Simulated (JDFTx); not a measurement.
# A series of single points on PbS

System: PbS (Cmcm, 4 atoms in the cell).
Method: Kohn-Sham DFT of a periodic cell, PBEsol, PseudoDojo-SR-PBEsol-0.4.1-standard, no spin polarisation (JDFTx 1.7.0 (patched build)).

The 7 runs differ only in the geometry, by an even scaling of the cell at fixed fractional positions. The structure derives from a Materials Project entry.

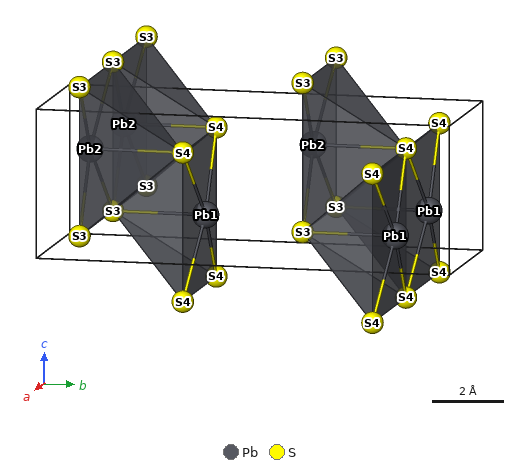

Figure 1. The structure of run 4 (polyhedral view of the cell 2 times as large as that of the calculation, set on its symmetry axes, seen slightly off an axis; polyhedra are completed across the faces of the cell; atoms are numbered from 1 in the order of the input). An atom can appear more than once, as a periodic image.

**Input of run 4**
```
lattice \
    3.9305409457     3.9305409457     0.0000000000 \
  -11.3219102062    11.3219102062     0.0000000000 \
    0.0000000000     0.0000000000     8.0867445760
coords-type Lattice
ion Pb     0.1305633500     0.8694366500     0.2500000000 1
ion Pb     0.8694366500     0.1305633500     0.7500000000 1
ion S      0.3547970900     0.6452029100     0.2500000000 1
ion S      0.6452029100     0.3547970900     0.7500000000 1

ion-species pseudo/Pb.upf
ion-species pseudo/S.upf
elec-cutoff 28 224
elec-ex-corr gga-PBEsol
kpoint-folding 7 7 6
elec-smearing Fermi 0.0018374661
elec-n-bands 27
electronic-SCF nIterations 100 energyDiffThreshold 1e-09
electronic-minimize nIterations 30 energyDiffThreshold 1e-7
forces-output-coords Cartesian

dump-name run.$VAR
dump End Ecomponents EigStats BandEigs Kpoints Forces Stress
```

Command:
```bash
jdftx -c 1 -i PbS.in -o PbS.out
```

Run 5 differs from it as follows:
```diff
-    3.9305409457     3.9305409457     0.0000000000 \
-  -11.3219102062    11.3219102062     0.0000000000 \
-    0.0000000000     0.0000000000     8.0867445760
+    3.9565717768     3.9565717768     0.0000000000 \
+  -11.3968919291    11.3968919291     0.0000000000 \
+    0.0000000000     0.0000000000     8.1403007366
```

**Results, with one run withheld**

```csv
run,volume per atom (Å³),"free energy per atom, from the lowest run given (meV)",pressure (GPa),gap on the mesh (eV)
1,25.064,3.87,1.83,1.00
2,25.597,0.00,0.51,1.05
3,26.130,0.31,−0.68,1.10
4,26.664,4.37,−1.74,1.15
5,27.197,?,?,?
6,27.730,22.17,−3.55,1.22
7,28.263,35.24,−4.30,1.24
```

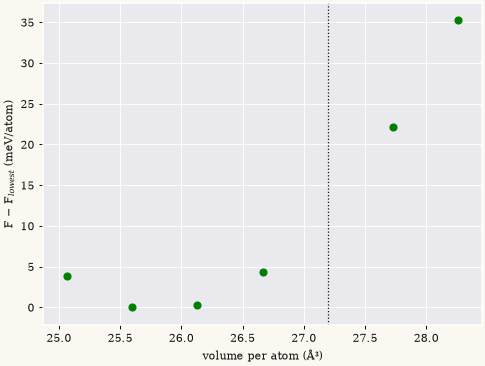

Figure 2. Free energy per atom of the runs given; the dotted line marks run 5.

Estimate the energy of run 5 from the others.

A cubic polynomial in V^(−2/3) (the Birch–Murnaghan form), fitted to the 6 runs given, misses them by under 0.01 meV per atom. With x = V^(−2/3) − 0.11241 Å⁻², it reads F = 3.0534 − 3296 x + 7.9426e+05 x² + 1.4552e+06 x³ (meV per atom). At run 5 it gives 11.77 meV per atom, and the run itself gives 11.77. The slope of the fit gives a pressure −dF/dV of −2.69 GPa there, and the run prints −2.70 GPa. The fit has its minimum at 25.819 Å³ per atom, where V d²F/dV² gives 58.1 GPa. Cell shape and fractional positions are held, so this is the stiffness under even scaling; the relaxed bulk modulus wasn't computed and can be far lower in a crystal of layers, chains or molecules like this one. The gap on the mesh goes, without turning, from 1.00 eV in run 1 to 1.24 eV in run 7; run 5 has 1.19 eV. These are gaps of this functional on this mesh, which can miss the band edges; they aren't the measured gap.

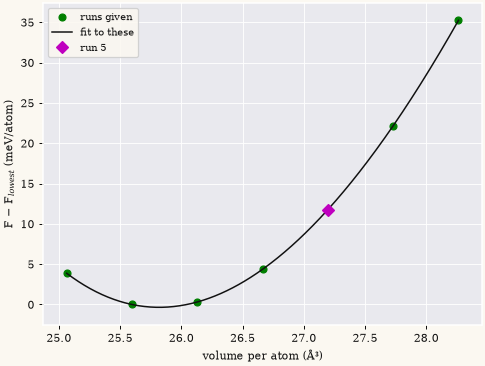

Figure 3. The fit and the withheld run.

**Some lines of the output (run 5)**
```
[...]
unit cell volume = 734.135
     Etot =     -141.3109615896248670
        F =     -141.3109616018280121
	HOMO-LUMO gap: +0.043627
	Optical gap  : +0.048827 at state 20 ( [ +0.142857 +0.285714 +0.000000 ] spin 0 )
```

Notes: Spin–orbit coupling is left out, which matters for Pb.

Cost: 7 timed runs behind this (PBEsol equation of state; inputs of 4 atoms) took 9.4 to 15 min of wall time each (median 9.7 min), on one thread of AMD EPYC 7R43 (Zen 3). The hosts were shared with other jobs.
